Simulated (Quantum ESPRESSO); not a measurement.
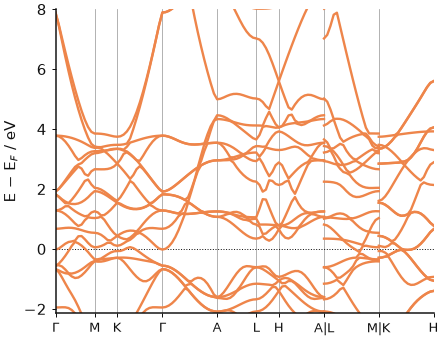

Band structure. Energies are counted from the Fermi level.

Question: What lattice type does the k path imply?

Answer: A hexagonal (primitive) lattice: the path Γ–M–K–Γ–A–L–H–A|L–M|K–H runs through the special points of its Brillouin zone.

Calculation on Ti, space group P6/mmm (No. 191), 3 atoms in the cell; a = 4.567 Å, c = 2.826 Å (hexagonal axes).

Computed with Quantum ESPRESSO: LDA, JTH 2.0 LDA, no spin polarisation, no spin-orbit coupling, 5×5×7 k mesh, 490 eV cutoff, Fermi-Dirac smearing of 0.05 eV.

Question: Does this material conduct, going by its bands?

Answer: A metal: bands cross the Fermi level along this path.

Question: Which levels at K lie nearest to the Fermi level?

Answer: At K the nearest levels lie 0.07 eV below and 0.11 eV above the Fermi level.

The k mesh is coarse. The cell is at −8 GPa in this functional. This isn't the form of Ti at room conditions, which is hcp. Bands are joined in order of energy, so crossings between the computed points show as kinks or gaps.

Run time: the Quantum ESPRESSO run behind this (3 atoms in its input) took 4.5 min of wall time on one thread of Arm Neoverse V1. The host was shared with other jobs. The version of Quantum ESPRESSO was 7.5.
